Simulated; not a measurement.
## WS2: single-point calculation

System: WS2 (slab, 9 atoms in the cell).
Method: DFT, PBEsol, plane waves, PAW, no spin polarisation.

The structure derives from an entry of the Crystallography Open Database. Figures and captions count atoms from 1; the log counts them from 0 in places.

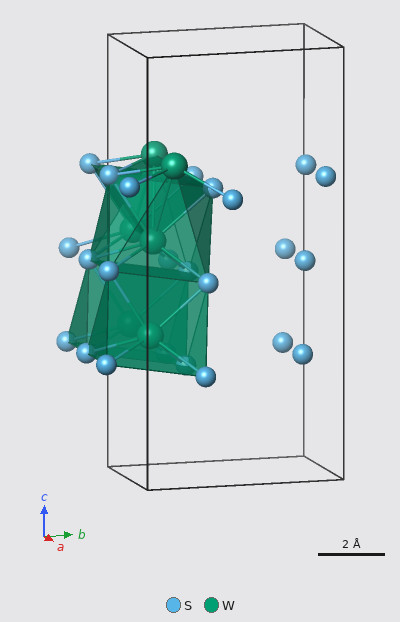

Figure 1. The structure (polyhedral view of the 2 × 1 repeat of the cell, with the vacuum cut short, seen slightly off an axis; polyhedra are completed across the faces of the cell). An atom can appear more than once, as a periodic image.

Input file
```yaml
crystal:
  lattice:
    - [3.1476068045, 0.0, 0.0]
    - [-1.5738034023, 6.4349390115, 0.0]
    - [0.0, 0.0, 23.5179716437]
  atoms:
    - { symbol: S, position: [0.14145359, 0.28290718, 0.361425727] }
    - { symbol: S, position: [0.9004252594, 0.8008505187, 0.3802388718] }
    - { symbol: W, position: [0.5308948236, 0.0617896473, 0.4090820769] }
    - { symbol: S, position: [0.6713612265, 0.342722453, 0.4761718251] }
    - { symbol: S, position: [0.4303328959, 0.8606657918, 0.4949849698] }
    - { symbol: W, position: [0.0610648095, 0.1222307704, 0.5250648535] }
    - { symbol: S, position: [0.2066757929, 0.4135705099, 0.5928352428] }
    - { symbol: S, position: [0.9564383814, 0.9131055188, 0.6126165568] }
    - { symbol: W, position: [0.5890163075, 0.1782317724, 0.6308122821] }
basis:
  ecutwfc: 420
  xc_grid: 2
kpoints:
  mp_grid: { grid: [9, 4, 1] }
hamiltonian:
  xc: pbesol
scf:
  occupations: { method: gaussian, width: 0.05 }
  algorithm: density_mixing
output:
  forces: true
  eigenvalues: true
efield:
  axis: 3
  dipole_correction: true
  ramp_width: 0.04
```

Run on 2 threads of Intel Xeon (Granite Rapids), 32 GiB of memory available, shared host.

Run as:
```bash
dft run input.yaml --threads 2 --pin off --max-ram 5120MiB --backend cpu --events-out ev --progress --plain --runs-dir out
```

The program's output
```
Engine: dft, x86_64-unknown-linux-gnu
Pseudopotentials: kind: paw
Pseudopotential: S, paw, valence charge 6, recommended cutoff 420 eV (normal), S.paw
Pseudopotential: W, paw, valence charge 14, recommended cutoff 420 eV (normal), W.paw
Functional definition: PBEsol
  exchange = pbesol_x
  correlation = pbesol_c
Crystal: 9 atoms, lattice volume = 476.348 Å³
Basis set: ecut = 420 eV, 9267 PW (Γ), exchange–correlation on 48×90×320 points (8 copies of the dense FFT grid, shifted against one another)
Bands: 48, of which v1, the nominal top of the filled ones, is band 39 counted from 1 (38 counted from 0)
Symmetry: 1 space group operations
Space group: P1 (ITA 1), of the structure as read, at distance tolerance 7.8e-5 Å
k-points: 19 of 36 (time reversal used)
Non-local potential: S, projectors of the file, l = 0: 2, l = 1: 2, l = 2: 2
Non-local potential: W, projectors of the file, l = 0: 3, l = 1: 2, l = 2: 2, l = 3: 1
PAW form: soft (Blöchl's): semilocal exchange-correlation on the pseudo side does not see the compensation charge
PAW frozen core: S, regenerated for the run's functional, and the local potential with it (the file was generated under x = pbe(κ = 0.804, μ = 0.2195149727645171), c = pbe(β = 0.06672455060314922))
PAW frozen core: W, regenerated for the run's functional, and the local potential with it (the file was generated under x = pbe(κ = 0.804, μ = 0.2195149727645171), c = pbe(β = 0.06672455060314922))
PAW one-centre angular grid: S, 110 points (default); XC on 64 Gauss nodes
PAW one-centre angular grid: W, 590 points (default); XC on 64 Gauss nodes
Initial density: superposition of atomic densities (neutral atoms: chi_scale 0, normalization atom), corrected by the library's trained network
Initial wavefunctions: pseudopotential atomic-orbital guess
Functional: x = pbesol(κ = 0.804, μ = 0.12345679012345678), c = pbesol(β = 0.046)
SCF iter   1: F=—  HF=-36082.105388 eV  |F-HF|=—  |Δ(HF+E_count)|=         —  Δρ=7.07e-3  dr2=1.47e0  ethr=1.77e-3  p=0.169 e·Å  D=6.43e-2 V/Å  ΔV_dip=-1.51 eV  dr2_dipole=5.57e-1  V_vac-E_F(+/−)=4.39/5.90 eV  ⟨swp⟩=8.1  Hψ=4213  notcnv=0  defer=6
efield: sawtooth ramp at fractional position 0.9761 (placed from the atoms, in the widest stretch of the axis that holds none; the zero of the levels goes with the place), width 0.0400; the density the first Hamiltonian is built on has a dipole p = 0.169 e·Å; the dipole correction subtracts the counter field D = 6.43e-2 V/Å, which shifts the + side's vacuum level by -1.51 eV against the − side's; the planar-averaged density in the ramp window peaks in size at 7.8e-6 e/Å³
preconditioner: auto → LDOS  [metal: Δε(μ)=0.046 eV  Ē_g=7.539 eV  σ=0.050 eV  W_gap=0.47  n_scr=46 (ndim 8)  ℏωp=12.5 eV  f_vac=0.596  D(μ)=4.44/eV (n_scr^D=22)  β→1.0]
SCF iter   2: F=—  HF=-36082.220334 eV  |F-HF|=—  |Δ(HF+E_count)|=   1.15e-1  Δρ=1.56e-2  dr2=1.08e1  ethr=1.77e-3  p=0.236 e·Å  D=8.96e-2 V/Å  ΔV_dip=-2.11 eV  dr2_dipole=3.88e0  V_vac-E_F(+/−)=4.44/6.55 eV  ⟨swp⟩=2.9  Hψ=1479  notcnv=0  defer=73  recentre
SCF iter   3: F=—  HF=-36082.062085 eV  |F-HF|=—  |Δ(HF+E_count)|=   1.58e-1  Δρ=4.10e-3  dr2=5.91e-1  ethr=1.77e-3  p=0.195 e·Å  D=7.40e-2 V/Å  ΔV_dip=-1.74 eV  dr2_dipole=2.22e-1  V_vac-E_F(+/−)=4.36/6.10 eV  ⟨swp⟩=2.1  Hψ=1297  notcnv=0  defer=58
SCF iter   4: F=—  HF=-36082.046317 eV  |F-HF|=—  |Δ(HF+E_count)|=   1.58e-2  Δρ=1.15e-3  dr2=3.66e-2  ethr=7.58e-4  p=0.215 e·Å  D=8.16e-2 V/Å  ΔV_dip=-1.92 eV  dr2_dipole=9.80e-3  V_vac-E_F(+/−)=4.35/6.26 eV  ⟨swp⟩=1.4  Hψ=1046  notcnv=0  defer=36
SCF iter   5: F=—  HF=-36082.043834 eV  |F-HF|=—  |Δ(HF+E_count)|=   2.48e-3  Δρ=3.28e-4  dr2=1.27e-3  ethr=4.69e-5  p=0.218 e·Å  D=8.29e-2 V/Å  ΔV_dip=-1.95 eV  dr2_dipole=1.67e-4  V_vac-E_F(+/−)=4.35/6.30 eV  ⟨swp⟩=1.9  Hψ=1219  notcnv=0  defer=49
SCF iter   6: F=—  HF=-36082.044017 eV  |F-HF|=—  |Δ(HF+E_count)|=   1.83e-4  Δρ=2.51e-4  dr2=2.32e-3  ethr=1.62e-6  p=0.217 e·Å  D=8.26e-2 V/Å  ΔV_dip=-1.94 eV  dr2_dipole=7.59e-4  V_vac-E_F(+/−)=4.35/6.29 eV  ⟨swp⟩=2.3  Hψ=1447  notcnv=0  defer=49
SCF iter   7: F=—  HF=-36082.043961 eV  |F-HF|=—  |Δ(HF+E_count)|=   5.59e-5  Δρ=1.36e-4  dr2=4.74e-4  ethr=1.62e-6  p=0.217 e·Å  D=8.24e-2 V/Å  ΔV_dip=-1.94 eV  dr2_dipole=1.46e-4  V_vac-E_F(+/−)=4.35/6.29 eV  ⟨swp⟩=1.9  Hψ=999  notcnv=0  defer=49
SCF iter   8: F=—  HF=-36082.043950 eV  |F-HF|=—  |Δ(HF+E_count)|=   1.10e-5  Δρ=5.90e-5  dr2=8.41e-5  ethr=6.08e-7  p=0.217 e·Å  D=8.23e-2 V/Å  ΔV_dip=-1.93 eV  dr2_dipole=1.99e-5  V_vac-E_F(+/−)=4.35/6.29 eV  ⟨swp⟩=1.7  Hψ=902  notcnv=0  defer=49
SCF iter   9: F=—  HF=-36082.044017 eV  |F-HF|=—  |Δ(HF+E_count)|=   6.72e-5  Δρ=2.96e-5  dr2=1.04e-5  ethr=1.08e-7  p=0.216 e·Å  D=8.22e-2 V/Å  ΔV_dip=-1.93 eV  dr2_dipole=4.28e-7  V_vac-E_F(+/−)=4.36/6.29 eV  ⟨swp⟩=1.5  Hψ=932  notcnv=0  defer=49
SCF iter  10: F=—  HF=-36082.044017 eV  |F-HF|=—  |Δ(HF+E_count)|=   3.09e-7  Δρ=1.73e-5  dr2=3.76e-6  ethr=1.33e-8  p=0.217 e·Å  D=8.22e-2 V/Å  ΔV_dip=-1.93 eV  dr2_dipole=7.42e-8  V_vac-E_F(+/−)=4.36/6.29 eV  ⟨swp⟩=2.2  Hψ=1240  notcnv=0  defer=49
SCF iter  11: F=—  HF=-36082.044017 eV  |F-HF|=—  |Δ(HF+E_count)|=   2.76e-7  Δρ=9.69e-6  dr2=1.15e-6  ethr=4.83e-9  p=0.217 e·Å  D=8.23e-2 V/Å  ΔV_dip=-1.93 eV  dr2_dipole=1.74e-8  V_vac-E_F(+/−)=4.36/6.29 eV  ⟨swp⟩=2.3  Hψ=1178  notcnv=0  defer=49
SCF iter  12: F=—  HF=-36082.044017 eV  |F-HF|=—  |Δ(HF+E_count)|=   1.12e-7  Δρ=3.86e-6  dr2=2.13e-7  ethr=1.47e-9  p=0.217 e·Å  D=8.22e-2 V/Å  ΔV_dip=-1.93 eV  dr2_dipole=3.84e-8  V_vac-E_F(+/−)=4.36/6.29 eV  ⟨swp⟩=2.0  Hψ=1205  notcnv=0  defer=49
SCF iter  13: F=-36082.044017 eV  HF=-36082.044017 eV  |F-HF|=4.50e-9  |Δ(HF+E_count)|=   1.63e-8  Δρ=1.20e-6  dr2=2.29e-8  ethr=1.28e-10  p=0.217 e·Å  D=8.22e-2 V/Å  ΔV_dip=-1.93 eV  dr2_dipole=6.48e-10  V_vac-E_F(+/−)=4.36/6.29 eV  ⟨swp⟩=14.3  Hψ=4266  notcnv=0
SCF 1 converged in 13 iterations: F = -36082.044017 eV  dr2 = 2.29e-8
  greatest PAW one-centre occupation: 1.000 electrons in one spin orbital (limit 2), on the W atom at site 2 (counted from 0), in its partial waves of l = 0
```

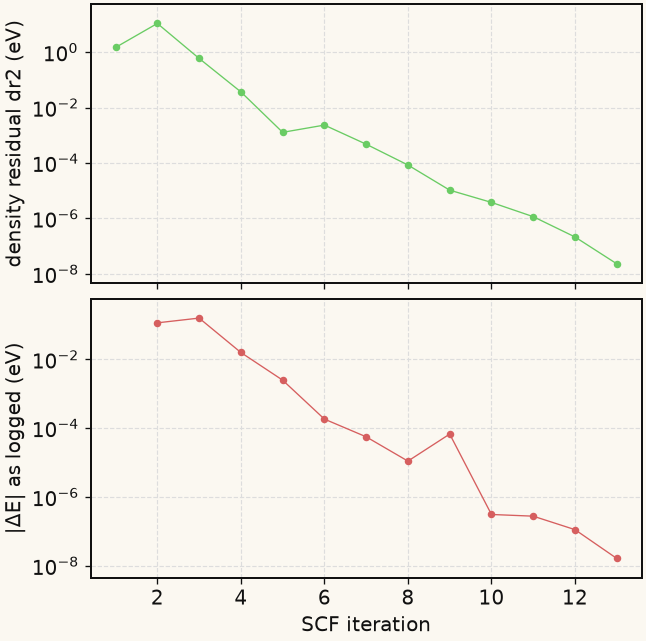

Figure 2. Convergence of the self-consistent field: density residual dr2 and size of the energy change against the SCF iteration. The residual comes down, with one marked jump up, by a factor of about 7, at step 2.

```
SCF converged after 13 iterations
Free energy (F): -36082.044017 eV
Harris-Foulkes:  -36082.044017 eV  (|F-HF|=4.50e-9)
Internal energy: -36082.036502 eV  (E = F + TS)
E sigma→0 (E₀):  -36082.040259 eV
Entropy (-TS):   -0.007514 eV (-0.835 meV/atom)
Fermi energy:    0.263367 eV
Dipole field:    D = 0.082268 V/Å  (p = 0.216568 e·Å, saw-weighted, corrected)
Work function:   Φ+ = 4.3555 eV   Φ− = 6.2903 eV
Levels:          The Fermi level and band energies are counted from a zero that moves with the ramp; work functions are not
--- Per-component energies (eV) ---
  E_band       = -1415.893361
  E_kinetic    = 1988.838140
  E_local      = -52806.905389  (includes V_loc(G=0)·N_el)
  E_nonlocal   = 183.078157
  E_hartree    = 25433.736758
  E_xc         = -1368.501820
  E_vxc        = -1234.870702  (∫ρ·V_xc dr)
  E_paw        = -28813.502238  (= ΣΔE_a)
  E_vpaw       = -412.115161  (= ΣTr[D̂ρ^β])
  E_aug_tail   = -0.000189  (compensation charges beyond the density's cutoff)
  E_efield     = 0.008908  (sawtooth field / dipole correction)
  E_vefield    = -1.378681  (∫n·V_field dr)
  E_ewald      = 19300.174098
  E_core_change = 1.037072  (= ΣΔE_core)
  E_smearing   = -0.007514  (= −TS)
  E_closure    = 0.000000  (closes the sum)
  Σ components = -36082.044017   (vs F -36082.044017, Δ=0.00e0)
--- Forces (eV/Å), atoms counted from 1 ---
  atom   1  S      0.00087883    -0.70779508     0.15863261
  atom   2  S     -0.00377523     0.65398590    -0.10224466
  atom   3  W      0.00239891    -0.01703700    -0.34394241
  atom   4  S      0.00008621    -0.19662239     0.13910739
  atom   5  S      0.00009385     0.26407761     0.12463852
  atom   6  W      0.00020050     0.00213746     0.01547352
  atom   7  S     -0.00025233    -0.01607600     0.01082956
  atom   8  S     -0.00020115     0.01872088     0.01953432
  atom   9  W      0.00056997    -0.00135644    -0.02204980
  max |Σ_I F_I| component: 3.49e-5 eV/Å
--- Band table (eV; the first three rows and the last of 19) ---
  k-point 0: bands = ["-74.2440", "-74.1220", "-73.8757", "-38.6429", "-38.6156", "-38.3992", "-38.3635", "-38.3587", "-38.2604", "-38.2087", "-38.1135", "-37.8999", "-14.8276", "-13.8455", "-13.2617", "-12.7752", "-12.3814", "-11.3447", "-6.8652", "-6.1969", "-5.5168", "-4.9590", "-4.8821", "-3.8476", "-3.7497", "-3.5452", "-2.8063", "-2.7263", "-2.7121", "-1.9108", "-1.8069", "-1.7396", "-1.6687", "-1.3035", "-0.9743", "-0.7647", "-0.6049", "-0.4861", "-0.0057", "0.1922", "0.5501", "1.6876", "2.3127", "2.4278", "2.8971", "3.0505", "3.3162", "3.4014"]
  k-point 1: bands = ["-74.2440", "-74.1220", "-73.8757", "-38.6429", "-38.6157", "-38.3992", "-38.3635", "-38.3587", "-38.2604", "-38.2087", "-38.1135", "-37.8999", "-14.7551", "-13.7889", "-13.3910", "-12.8524", "-12.3321", "-11.4374", "-6.5568", "-6.0945", "-5.3504", "-5.0425", "-4.7157", "-3.8287", "-3.7412", "-3.7267", "-2.7609", "-2.7351", "-2.6949", "-2.5048", "-2.2095", "-1.7779", "-1.6553", "-1.2852", "-1.2140", "-0.6113", "-0.5245", "-0.2681", "0.0781", "0.1584", "0.4474", "1.6228", "2.4393", "2.6220", "2.8559", "2.9251", "3.2620", "3.4988"]
  k-point 2: bands = ["-74.2440", "-74.1220", "-73.8757", "-38.6429", "-38.6157", "-38.3992", "-38.3635", "-38.3587", "-38.2604", "-38.2087", "-38.1135", "-37.8999", "-14.6684", "-13.7254", "-13.5276", "-12.9424", "-12.2699", "-11.5400", "-6.2171", "-5.9295", "-5.2121", "-5.0233", "-4.5785", "-4.1185", "-3.7195", "-3.7028", "-3.0252", "-2.7431", "-2.7245", "-2.6786", "-2.4311", "-1.8167", "-1.6495", "-1.6420", "-1.1814", "-0.5628", "-0.4358", "-0.1095", "0.0562", "0.2472", "0.3225", "1.5635", "2.6035", "2.7296", "2.8205", "2.8232", "3.2123", "3.5392"]
  k-point 18: bands = ["-74.2331", "-74.1133", "-73.8665", "-38.7024", "-38.6106", "-38.5740", "-38.4148", "-38.3738", "-38.3322", "-38.2130", "-38.1369", "-38.0820", "-13.1254", "-13.0913", "-12.7431", "-12.4466", "-11.2547", "-11.1388", "-6.6130", "-6.2563", "-5.6014", "-5.0513", "-4.9947", "-4.9604", "-4.4766", "-4.1773", "-3.8715", "-3.5557", "-3.4628", "-3.0382", "-2.6789", "-2.4620", "-2.3666", "-1.9964", "-1.6079", "-1.2337", "-0.2638", "0.2933", "0.3451", "0.4659", "0.9255", "1.7017", "2.4412", "2.9353", "3.0439", "3.3868", "3.5905", "4.1238"]
```

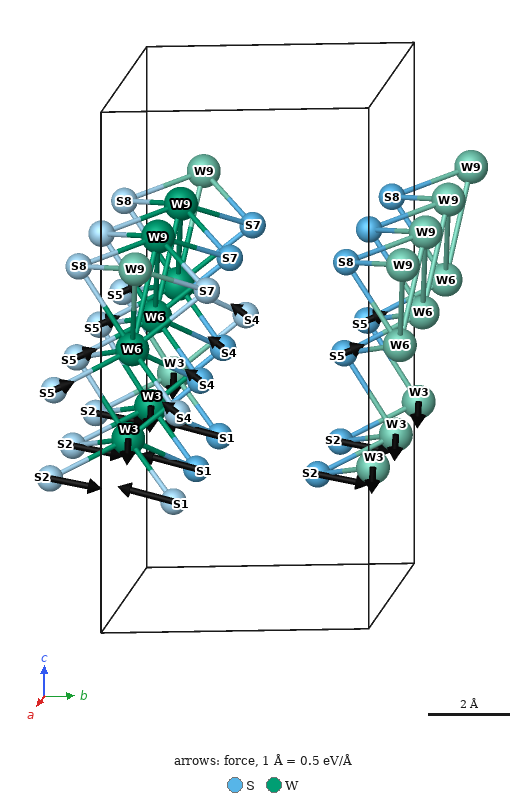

Figure 3. Forces on the atoms as black arrows (ball-and-stick view of the 2 × 1 repeat of the cell, with the vacuum cut short, seen slightly off an axis; neighbours outside the cell are drawn fainter; atoms are numbered from 1 in the order of the input); the smallest are left out. The largest act on S1 (0.73 eV/Å); S2 (0.66 eV/Å); W3 (0.34 eV/Å); S5 (0.29 eV/Å), among others. The geometry is not a stationary point of this energy.

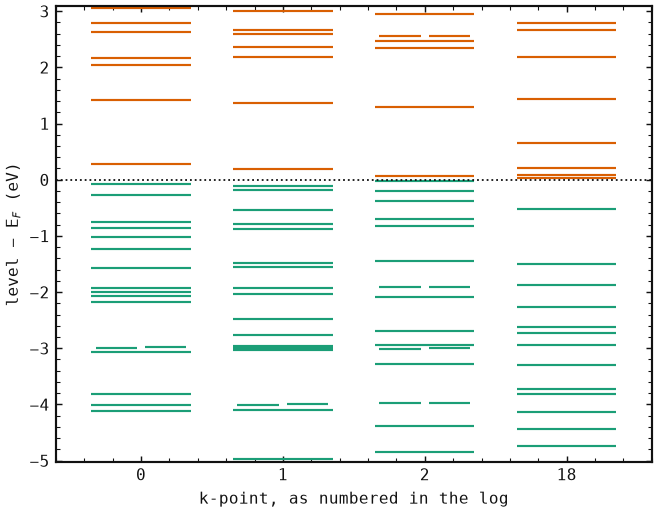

Figure 4. Kohn–Sham levels near the Fermi level (dotted) at the few k-points that the log prints; levels within 0.02 eV of each other stand side by side. The system is metallic on the full mesh.

Key numbers

```tsv
quantity	value
outcome	converged
electrons treated	78
free energy	−36082.0440 eV
Fermi energy	0.263 eV
gap on the k-point mesh	none (metallic)
largest force (length of the vector)	0.725 eV/Å
wall time	12 s (CPU time 24 s)
peak memory	0.78 GiB
```

Settings noted for this run: basis.xc_grid set to 2; scf.algorithm set to density_mixing. Spin–orbit coupling is left out, which matters for W.
